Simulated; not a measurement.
## ZrC: band-structure calculation

The run: band-structure calculation of ZrC (Fm-3m, 2 atoms in the cell). Method and program: DFT, PBE, PAW with the program's default frozen-core files, scalar-relativistic, no spin polarisation.

The structure derives from an entry of the Crystallography Open Database. It belongs to a series of runs on one base structure; here: PAW files in place of LAPW. Figures and captions count atoms from 1; the log counts them from 0 in places.

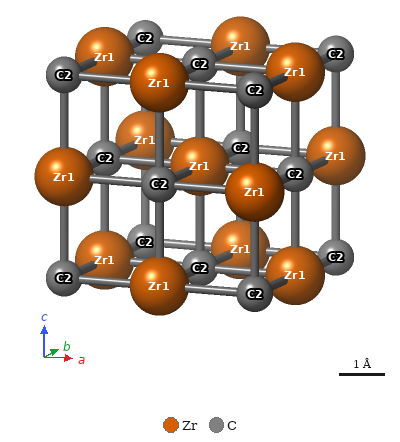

Figure 1. The structure (ball-and-stick view of the cell 4 times as large as that of the calculation, set on its symmetry axes, seen slightly off an axis; atoms are numbered from 1 in the order of the input). Near neighbours in the crystal (not all of them lie inside the picture): Zr has 6 C at 2.35 Å; C has 6 Zr at 2.35 Å.

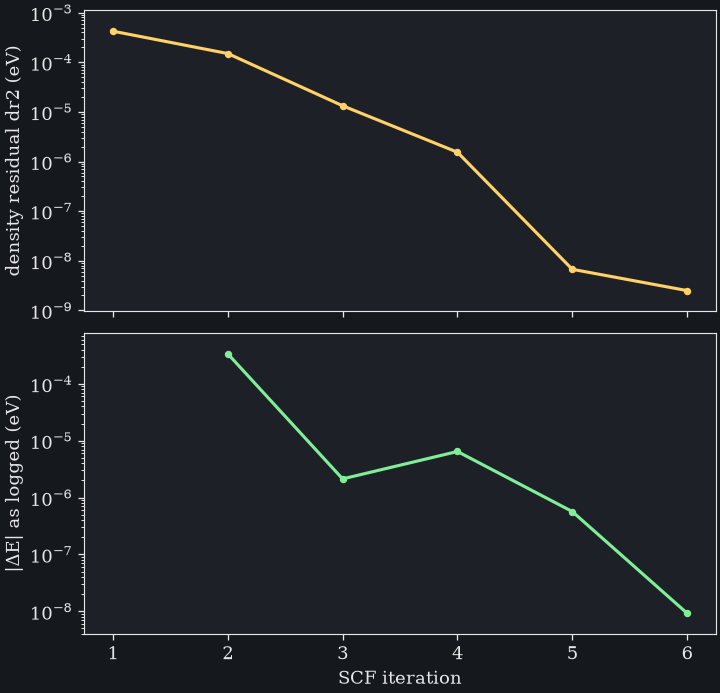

Figure 2. Convergence of the self-consistent field: density residual dr2 and size of the energy change against the SCF iteration. The residual falls at every step.

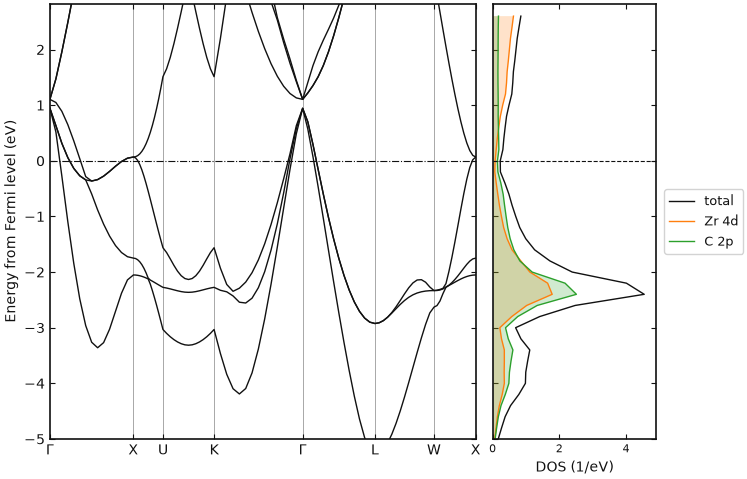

Figure 3. Band structure along Γ–X–U–K–Γ–L–W–X and density of states (projected on Löwdin-orthogonalised atomic shells), with energies from the Fermi level. Bands cross the Fermi level: a metal at this level of theory.

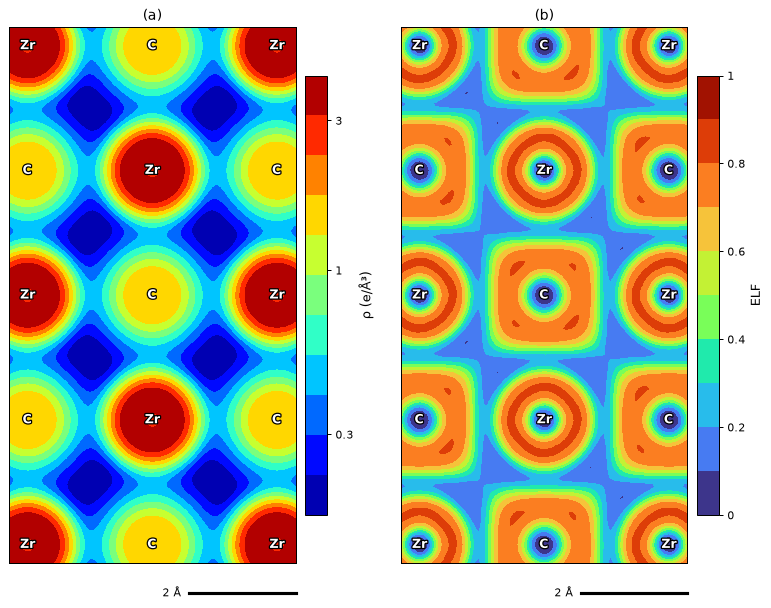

Figure 4. (a) valence electron density; (b) electron localisation function on the (010) plane of the conventional cell. Atoms in the plane: Zr and C. Zr–C (2.35 Å): ρ is about 0.45 e/Å³ halfway; the ELF is about 0.25 at the midpoint; no shared pair; the contact is polar. Away from the nuclei the density in this plane falls to 0.17 e/Å³ at its lowest. The strong features right at Zr lie inside the PAW spheres (semicore, d or f shells) and say nothing about bonding. The plotted fields are those of the smooth pseudo-waves, so they aren't physical inside the PAW spheres.

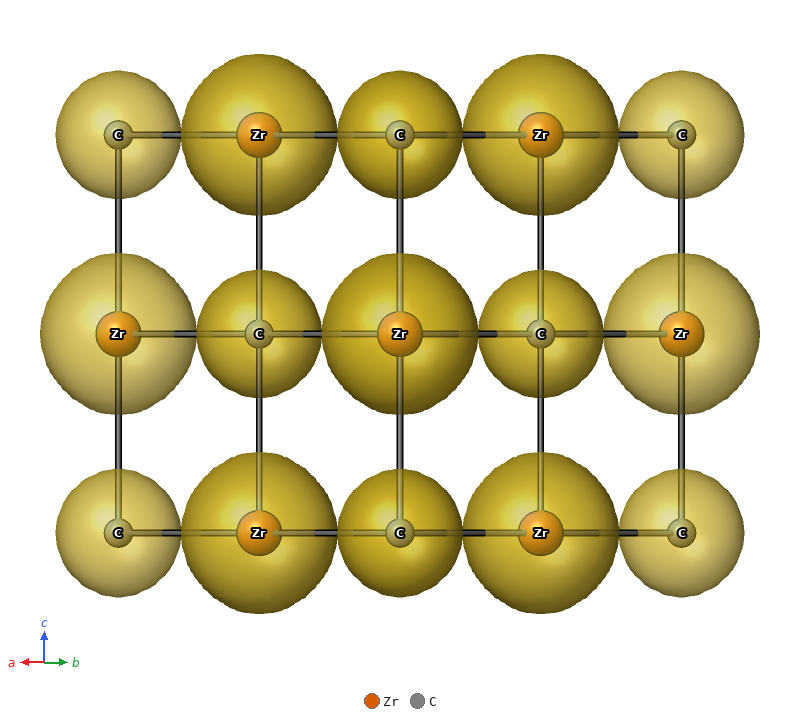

Figure 5. Isosurface of the valence electron density at 0.8 e/Å³ (yellow), seen along [110]. Sticks mark near contacts. The outline is the cell set on symmetry axes. At this value the density breaks into separate islands; it holds about 60 % of the electrons treated as valence (semicore included). It is pinched off along the Zr–C (2.35 Å) contacts. On the grid the lowest density along these lines, outside the cores, is 0.44 e/Å³ (Zr–C, 2.35 Å).

The input that produced these results follows, with the program's output.

## The input
```yaml
crystal:
  lattice:
    - [0.0, 2.35021, 2.35021]
    - [2.35021, 0.0, 2.35021]
    - [2.35021, 2.35021, 0.0]
  atoms:
    - { symbol: Zr, position: [0.5, 0.5, 0.5] }
    - { symbol: C, position: [0.0, 0.0, 0.0] }
kpoints:
  mp_grid: { grid: [15, 15, 15] }
  band_path:
    path:
      - [0.0, 0.0, 0.0]
      - [0.5, 0.0, 0.5]
      - [0.625, 0.25, 0.625]
      - [0.375, 0.375, 0.75]
      - [0.0, 0.0, 0.0]
      - [0.5, 0.5, 0.5]
      - [0.5, 0.25, 0.75]
      - [0.5, 0.0, 0.5]
    npoints: 14
scf:
  occupations: { method: fermi_dirac, width: 0.05 }
hamiltonian:
  xc: pbe
  pseudopotentials: { kind: paw }
output:
  forces: true
  stress: true
  eigenvalues: true
  efg: { contact_densities: true }
  populations: true
  bader: true
  dos: { projected: true, de: 0.2, e_range: [-14, 8] }
  write_density: true
  write_potential: true
  elf: true
  volumetric_format: npy
```

Run as:
```bash
dft run input.yaml --threads 1 --pin off --max-ram 3072MiB --backend cpu --events-out ev --progress --plain --runs-dir out
```

## The program's output
```
Zr: output.efg is read without spin–orbit coupling, which moves field gradients at and beside such atoms by some per cent and up to a factor of two; PAW files take it under magnetization.noncollinear and magnetization.spin_orbit
Engine: dft, x86_64-unknown-linux-gnu
Pseudopotentials: kind: paw
Pseudopotential: Zr, paw, valence charge 12, recommended cutoff 420 eV (normal), Zr.paw
Pseudopotential: C, paw, valence charge 4, recommended cutoff 420 eV (normal), C.paw
Functional definition: PBE
  parameter kappa = 0.804
  parameter beta = 0.06672455060314922
  exchange = pbe_x(kappa = kappa, mu = beta*pi^2/3)
  correlation = pbe_c(beta = beta)
Crystal: 2 atoms, lattice volume = 25.963 Å³
Basis set: ecut = 420 eV, 531 PW (Γ), exchange–correlation on 48×48×48 points (8 copies of the dense FFT grid, shifted against one another)
Bands: 12, of which v1, the nominal top of the filled ones, is band 8 counted from 1 (7 counted from 0)
Symmetry: 48 space group operations
Space group: Fm-3m (ITA 225), of the structure as read, at distance tolerance 3.0e-5 Å
k-points: 120 of 3375
Non-local potential: Zr, projectors of the file, l = 0: 3, l = 1: 2, l = 2: 2, l = 3: 2
Non-local potential: C, projectors of the file, l = 0: 2, l = 1: 2, l = 2: 1
PAW form: soft (Blöchl's): semilocal exchange-correlation on the pseudo side does not see the compensation charge
PAW one-centre angular grid: Zr, 590 points (default); XC on 64 Gauss nodes
PAW one-centre angular grid: C, 110 points (default); XC on 64 Gauss nodes
Initial density: superposition of atomic densities (neutral atoms: chi_scale 0, normalization atom), corrected by the library's trained network
Initial wavefunctions: pseudopotential atomic-orbital guess
Functional: x = pbe(κ = 0.804, μ = 0.2195149727645171), c = pbe(β = 0.06672455060314922)
SCF iter   1: F=—  HF=-4436.496728 eV  |F-HF|=—  |Δ(HF+E_count)|=         —  Δρ=1.34e-3  dr2=4.23e-4  ethr=1.77e-3  ⟨swp⟩=5.0  Hψ=7249  notcnv=0
preconditioner: auto → none  [metal: Δε(μ)=0.021 eV  Ē_g=18.001 eV  σ=0.050 eV  W_gap=0.10  n_scr=8 (ndim 8)  ℏωp=27.3 eV  f_vac=0.000  D(μ)=0.31/eV (n_scr^D=0)  sad-step TF]
SCF iter   2: F=—  HF=-4436.496391 eV  |F-HF|=—  |Δ(HF+E_count)|=   3.37e-4  Δρ=7.59e-4  dr2=1.50e-4  ethr=2.64e-6  ⟨swp⟩=2.2  Hψ=3202  notcnv=0
SCF iter   3: F=—  HF=-4436.496393 eV  |F-HF|=—  |Δ(HF+E_count)|=   2.13e-6  Δρ=2.47e-4  dr2=1.33e-5  ethr=9.36e-7  ⟨swp⟩=2.0  Hψ=1857  notcnv=0
SCF iter   4: F=—  HF=-4436.496386 eV  |F-HF|=—  |Δ(HF+E_count)|=   6.46e-6  Δρ=8.40e-5  dr2=1.54e-6  ethr=8.33e-8  ⟨swp⟩=2.1  Hψ=2309  notcnv=0
iter 5 did not close the SCF: its close was put off for the readings that it lacked (scf_convergence_deferred on its scf_iter line)
SCF iter   5: F=-4436.496386 eV  HF=-4436.496386 eV  |F-HF|=6.62e-9  |Δ(HF+E_count)|=   5.68e-7  Δρ=8.61e-6  dr2=6.74e-9  ethr=9.65e-9  ⟨swp⟩=2.0  Hψ=2378  notcnv=0
SCF iter   6: F=-4436.496386 eV  HF=-4436.496386 eV  |F-HF|=1.85e-9  |Δ(HF+E_count)|=   9.25e-9  Δρ=3.93e-6  dr2=2.51e-9  ethr=4.21e-11  ⟨swp⟩=5.1  Hψ=7570  notcnv=0
SCF 1 converged in 6 iterations: F = -4436.496386 eV  dr2 = 2.51e-9
  greatest PAW one-centre occupation: 0.996 electrons in one spin orbital (limit 2), on the Zr atom at site 0 (counted from 0), in its partial waves of l = 0
NSCF: frozen V_eff on 99 k-points
SCF converged after 6 iterations
Free energy (F): -4436.496386 eV
Harris-Foulkes:  -4436.496386 eV  (|F-HF|=1.85e-9)
Internal energy: -4436.493843 eV  (E = F + TS)
E sigma→0 (E₀):  -4436.495114 eV
Entropy (-TS):   -0.002543 eV (-1.272 meV/atom)
Fermi energy:    14.855939 eV
--- Per-component energies (eV) ---
  E_band       = -48.742437
  E_kinetic    = 422.574085
  E_local      = -594.754527  (includes V_loc(G=0)·N_el)
  E_nonlocal   = 104.413949
  E_hartree    = 178.626724
  E_xc         = -211.450801
  E_vxc        = -252.800537  (∫ρ·V_xc dr)
  E_paw        = -3052.010398  (= ΣΔE_a)
  E_vpaw       = -85.427786  (= ΣTr[D̂ρ^β])
  E_aug_tail   = 0.000033  (compensation charges beyond the density's cutoff)
  E_ewald      = -1283.892908
  E_smearing   = -0.002543  (= −TS)
  E_closure    = 0.000000  (closes the sum)
  Σ components = -4436.496386   (vs F -4436.496386, Δ=0.00e0)
--- Forces (eV/Å), atoms counted from 1 ---
  atom   1  Zr     0.00000000    -0.00000000     0.00000000
  atom   2  C     -0.00000000     0.00000000    -0.00000000
  max |Σ_I F_I| component: 3.86e-29 eV/Å
--- Stress (GPa, compression-positive) ---
        1.172165      -0.000000      -0.000000
        0.000000       1.172165       0.000000
        0.000000      -0.000000       1.172165
  P = ⅓ Tr σ = 1.1722 GPa (11.722 kbar)
--- PAW observables at the nuclei: V_zz in 10²¹ V/m², potentials from the cell's mean, atoms counted from 1 ---
  atom   1  Zr V_zz =    +0.000000   η = 0.0000   by run symmetry: forbidden
            electrostatic potential = -5929.901911 V   contact ρ = 490519.882135 e/Å³
  atom   2  C  V_zz =    +0.000000   η = 0.0000   by run symmetry: forbidden
            electrostatic potential = -423.615844 V   contact ρ = 869.778021 e/Å³
--- Band table (eV; the first three rows and the last of 120) ---
  k-point 0: bands = ["-33.2328", "-10.9456", "-10.9456", "-10.9456", "3.5564", "15.7990", "15.7990", "15.7990", "15.9600", "15.9600", "15.9600", "17.6775"]
  k-point 1: bands = ["-33.2285", "-10.9855", "-10.9491", "-10.9491", "3.6578", "14.9977", "15.2062", "15.2062", "16.1892", "16.1892", "16.5298", "18.2503"]
  k-point 2: bands = ["-33.2162", "-11.0966", "-10.9588", "-10.9588", "3.9505", "13.9748", "14.3737", "14.3737", "16.5096", "16.5096", "16.9704", "19.3781"]
  k-point 119: bands = ["-33.0981", "-11.4766", "-11.4462", "-11.2377", "5.4248", "12.0740", "12.5270", "12.6298", "17.8470", "18.4336", "20.5222", "21.9491"]
--- Löwdin populations: 2 sites ---
  site symbol       q [e]
     0     Zr     11.2280
     1      C      4.7291
  spilling = 0.002682 (of n_electrons = 16.000000)
--- Bader charges: 2 sites ---
  site symbol  charge [e]  shift [e]
     0     Zr      1.8900     0.0012
     1      C     -1.8900     0.0012
  estimated error of the sums over rays = 7.8e-4 e
```

## File bader_charges.tsv
```
# site	symbol	x_ang	y_ang	z_ang	partial_charge_e	electrons	volume_ang3	relative_density_drop	shared_charge_e	partial_wave_shift_e
# quadrature_error_electrons = 7.8e-4
0	Zr	2.3502	2.3502	2.3502	1.89002	38.10998	11.81	-	1.89002	0.00122
1	C	0.0000	0.0000	0.0000	-1.89002	7.89002	14.15	-	-1.89002	0.00122
```

## File dos.tsv
```
# E-E_F[eV]	g_bin_mean(E)[states/eV]	N(E)
# format = dft-dos/2
# fermi_ev = 14.855939
# fermi_mp_grid = 15 15 15
# fermi_mp_shift = 0 0 0
# tetrahedron_fermi_ev = 14.898074
# g_bin_mean(E): the states in a bin one row spacing wide, centred on E, divided by that spacing. States that the method places at a single energy (under output.dos.method: tetrahedron, those of a tetrahedron whose four corners have one energy) are counted whole in the row whose bin holds that energy (on the edge of two bins, in the lower row). The sum of g_bin_mean over a run of rows, times the row spacing, is the number of states from half a spacing under the first of them to half a spacing over the last (a plain sum, not the trapezoid rule).
-14.000000	0.000000e0	8.000000e0
-13.800000	0.000000e0	8.000000e0
-13.600000	0.000000e0	8.000000e0
-13.400000	0.000000e0	8.000000e0
-13.200000	0.000000e0	8.000000e0
-13.000000	0.000000e0	8.000000e0
-12.800000	0.000000e0	8.000000e0
-12.600000	0.000000e0	8.000000e0
-12.400000	0.000000e0	8.000000e0
-12.200000	0.000000e0	8.000000e0
-12.000000	0.000000e0	8.000000e0
-11.800000	0.000000e0	8.000000e0
-11.600000	0.000000e0	8.000000e0
-11.400000	0.000000e0	8.000000e0
-11.200000	3.485819e-2	8.001705e0
-11.000000	8.562613e-2	8.014546e0
-10.800000	1.223430e-1	8.035336e0
-10.600000	1.615922e-1	8.063725e0
-10.400000	2.057615e-1	8.100254e0
-10.200000	2.719984e-1	8.146813e0
-10.000000	7.053582e-1	8.232982e0
-9.800000	1.176591e0	8.432114e0
-9.600000	1.305931e0	8.677359e0
-9.400000	1.658669e0	8.976063e0
-9.200000	1.614896e0	9.308622e0
-9.000000	1.359986e0	9.621650e0
-8.800000	7.100359e-1	9.823518e0
-8.600000	3.955064e-1	9.927837e0
-8.400000	1.838911e-1	9.985252e0
-8.200000	6.955841e-3	1.000000e1
-8.000000	0.000000e0	1.000000e1
-7.800000	0.000000e0	1.000000e1
-7.600000	0.000000e0	1.000000e1
-7.400000	0.000000e0	1.000000e1
-7.200000	0.000000e0	1.000000e1
-7.000000	0.000000e0	1.000000e1
-6.800000	0.000000e0	1.000000e1
-6.600000	0.000000e0	1.000000e1
-6.400000	0.000000e0	1.000000e1
-6.200000	0.000000e0	1.000000e1
-6.000000	0.000000e0	1.000000e1
-5.800000	0.000000e0	1.000000e1
-5.600000	0.000000e0	1.000000e1
-5.400000	0.000000e0	1.000000e1
-5.200000	4.990514e-2	1.000065e1
-5.000000	1.693227e-1	1.002400e1
-4.800000	2.693583e-1	1.006837e1
-4.600000	3.755831e-1	1.013226e1
-4.400000	5.383950e-1	1.022194e1
-4.200000	7.859897e-1	1.034976e1
-4.000000	9.833457e-1	1.053763e1
-3.800000	9.937446e-1	1.073241e1
-3.600000	1.050388e0	1.093814e1
-3.400000	1.114207e0	1.115567e1
-3.200000	8.485206e-1	1.135665e1
-3.000000	6.901026e-1	1.150796e1
-2.800000	1.410675e0	1.168845e1
-2.600000	2.474372e0	1.206255e1
-2.400000	4.543619e0	1.271250e1
-2.200000	4.010762e0	1.368449e1
-2.000000	2.385786e0	1.432364e1
-1.800000	1.717783e0	1.472536e1
-1.600000	1.259255e0	1.501773e1
-1.400000	9.929927e-1	1.523815e1
-1.200000	8.140302e-1	1.541768e1
-1.000000	6.938498e-1	1.556825e1
-0.800000	5.839580e-1	1.569499e1
-0.600000	4.889471e-1	1.580204e1
-0.400000	3.690040e-1	1.589023e1
-0.200000	2.338444e-1	1.594812e1
0.000000	2.291477e-1	1.599036e1
0.200000	3.078978e-1	1.604578e1
0.400000	3.374629e-1	1.610957e1
0.600000	3.756388e-1	1.618101e1
0.800000	4.177056e-1	1.626006e1
1.000000	4.918635e-1	1.634954e1
1.200000	5.754515e-1	1.645759e1
1.400000	6.041544e-1	1.657647e1
1.600000	6.230464e-1	1.669914e1
1.800000	6.648651e-1	1.682739e1
2.000000	7.014235e-1	1.696433e1
2.200000	7.379490e-1	1.710767e1
2.400000	7.911920e-1	1.726078e1
2.600000	8.464616e-1	1.742401e1
2.800000	9.598457e-1	1.760234e1
3.000000	1.138087e0	1.781604e1
3.200000	9.625224e-1	1.802808e1
3.400000	9.832400e-1	1.821862e1
3.600000	1.104002e0	1.842651e1
3.800000	1.272273e0	1.865924e1
4.000000	1.553925e0	1.894260e1
4.200000	1.761297e0	1.928114e1
4.400000	1.895992e0	1.963824e1
4.600000	1.858207e0	2.001923e1
4.800000	2.102510e0	2.041236e1
5.000000	2.177368e0	2.085089e1
5.200000	2.258923e0	2.132002e1
5.400000	1.873058e0	2.169588e1
5.600000	2.901953e0	2.218747e1
5.800000	6.409122e-1	2.254708e1
6.000000	5.638535e-1	2.265306e1
6.200000	6.009841e-1	2.277188e1
6.400000	6.009245e-1	2.289204e1
6.600000	5.872332e-1	2.301108e1
6.800000	6.408181e-1	2.313174e1
7.000000	7.589841e-1	2.326748e1
7.200000	7.615706e-1	2.342607e1
7.400000	7.259380e-1	2.357646e1
7.600000	7.073281e-1	2.371693e1
7.800000	7.243948e-1	2.386464e1
8.000000	3.195720e-1	2.397984e1
```

## File populations.tsv
```
# site	symbol	l	j	q
# orbitals = lowdin
# n_electrons = 16.000000
# spilling = 0.002682
0	Zr	0_4S	-	1.927215
0	Zr	0_5S	-	0.458299
0	Zr	1_4P	-	5.978820
0	Zr	2_4D	-	2.863642
1	C	0_2S	-	1.343898
1	C	1_2P	-	3.385209
```

## File rho_z.tsv
```
# z_ang	rho[e/angstrom^3]
# format = dft-planar-average/11
# lattice	0.000000000	2.350210000	2.350210000
# lattice	2.350210000	0.000000000	2.350210000
# lattice	2.350210000	2.350210000	0.000000000
# sites	2
# site	40	2.350210000	2.350210000	2.350210000
# site	6	0.000000000	0.000000000	0.000000000
0.000000	4.717100e-1
0.138487	4.682856e-1
0.276975	4.585388e-1
0.415462	4.465092e-1
0.553950	4.432178e-1
0.692437	4.642528e-1
0.830925	5.209402e-1
0.969412	6.111264e-1
1.107900	7.161362e-1
1.246387	8.088680e-1
1.384875	8.700108e-1
1.523362	8.985689e-1
1.661849	9.058248e-1
1.800337	8.985689e-1
1.938824	8.700108e-1
2.077312	8.088680e-1
2.215799	7.161362e-1
2.354287	6.111264e-1
2.492774	5.209402e-1
2.631262	4.642528e-1
2.769749	4.432178e-1
2.908236	4.465092e-1
3.046724	4.585388e-1
3.185211	4.682856e-1
```

## File v_z.tsv
```
# z_ang	v_es[eV]	v_tot[eV]
# format = dft-planar-average/11
# xc	pbe
# density_cutoff_ev	1680
# datasets	Zr=:simpson_from_first_knot:soft	C=:simpson_from_first_knot:soft
# lattice	0.000000000	2.350210000	2.350210000
# lattice	2.350210000	0.000000000	2.350210000
# lattice	2.350210000	2.350210000	0.000000000
# sites	2
# site	40	2.350210000	2.350210000	2.350210000
# site	6	0.000000000	0.000000000	0.000000000
0.000000	7.616072e0	-4.075883e0
0.138487	7.855697e0	-3.790102e0
0.276975	8.450283e0	-3.113424e0
0.415462	9.110728e0	-2.418231e0
0.553950	9.496418e0	-2.083987e0
0.692437	9.213213e0	-2.512498e0
0.830925	7.993606e0	-3.950281e0
0.969412	6.041330e0	-6.169721e0
1.107900	3.833424e0	-8.657881e0
1.246387	1.745717e0	-1.098451e1
1.384875	5.176557e-2	-1.284437e1
1.523362	-1.050734e0	-1.403250e1
1.661849	-1.433533e0	-1.443773e1
1.800337	-1.050734e0	-1.403250e1
1.938824	5.176557e-2	-1.284437e1
2.077312	1.745717e0	-1.098451e1
2.215799	3.833424e0	-8.657881e0
2.354287	6.041330e0	-6.169721e0
2.492774	7.993606e0	-3.950281e0
2.631262	9.213213e0	-2.512498e0
2.769749	9.496418e0	-2.083987e0
2.908236	9.110728e0	-2.418231e0
3.046724	8.450283e0	-3.113424e0
3.185211	7.855697e0	-3.790102e0
```

## Results in brief

```json
{"quantity": "outcome", "value": "converged"}
{"quantity": "space group (tolerance 0.01 Å)", "value": "Fm-3m (225)"}
{"quantity": "electrons treated", "value": "16"}
{"quantity": "free energy", "value": "−4436.4964 eV"}
{"quantity": "Fermi energy", "value": "14.856 eV"}
{"quantity": "pressure", "value": "1.17 GPa"}
{"quantity": "field gradient V_zz (10²¹ V/m²)", "value": "zero at all sites"}
{"quantity": "electronic character", "value": "metal"}
{"quantity": "largest force (length of the vector)", "value": "under 0.001 eV/Å"}
{"quantity": "hardware", "value": "1 thread of Intel Xeon (Sapphire Rapids), 64 GiB of memory available, shared host"}
{"quantity": "wall time", "value": "14 s"}
{"quantity": "peak memory", "value": "0.42 GiB"}
```

The program warns: the field gradients leave out spin–orbit coupling.
